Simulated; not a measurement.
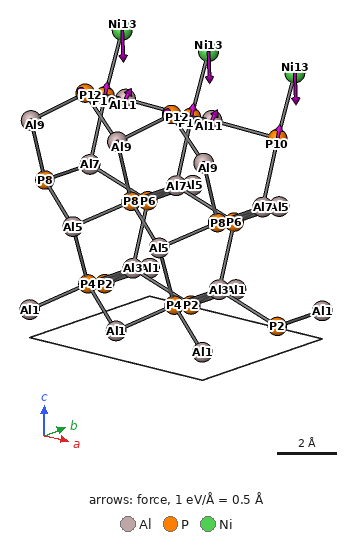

Starting geometry of a slab of composition Al₆NiP₆ (cut from the P6_3mc phase) with the computed forces as purple arrows. The picture is a ball-and-stick view of the 2 × 1 repeat of the cell, outlined in the plane, without the vacuum, seen from a free direction.

Case: Ni put at a hollow Al-P site. The slab is the (1 0 0) face of AlP with Ni on it. 6 atoms are held fixed.

Method: DFT PBEsol, scalar-relativistic, plane waves, PAW. (plane-wave cutoff 420 eV; k-point mesh 7 × 4 × 1; occupations gaussian; smearing width 0.05 eV; collinear spin; dipole correction; atoms relaxed in a fixed cell; force threshold 0.03 eV/Å; at most 70 steps)

Q: Is this structure relaxed? If not, where do the atoms go?

A: It isn't relaxed: the largest force vector, on Ni13, is 2.39 eV/Å. The final displacements follow the starting forces only in part (cosine between the two patterns 0.57). Over 10 geometry steps the energy falls by 1.599 eV per cell of the calculation. Largest force component left free by the constraints: 2.4 eV/Å at the start, 0.0088 eV/Å at the end. The atom that moves furthest is Ni13 (0.92 Å at 26° to the normal (−c side)). By element the largest moves are Ni 0.92 Å, Al 0.69 Å, P 0.62 Å. The cell doesn't change. Near-neighbour distances that change, for instance: Al9–P10 2.427 → 3.692 Å, Al9–P10 (another image) 3.913 → 2.672 Å, P12–Ni13 2.986 → 2.235 Å, Al9–Ni13 2.596 → 2.260 Å. Bond angles that change, for instance: Al9–Ni13–P10 58.9° → 112.3°, Al7–P10–Ni13 176.4° → 124.3°, P8–Al9–Ni13 161.8° → 130.5°. The program noted that the starting moments weren't kept.

Limits of the set-up: the periodic images lie only 3.9 Å apart, so the values are limited by the cell's size.

The PBEsol relaxation behind this (13 atoms in its input) took 13 min of wall time on 2 threads of Intel Xeon at 2.7 GHz, with a peak memory of 1.2 GiB. Launch command: `dft run input.yaml --threads 2 --pin off --max-ram 5120MiB --backend cpu --events-out ev --progress --plain --runs-dir out`. The host was shared with other jobs. The program was a development build.
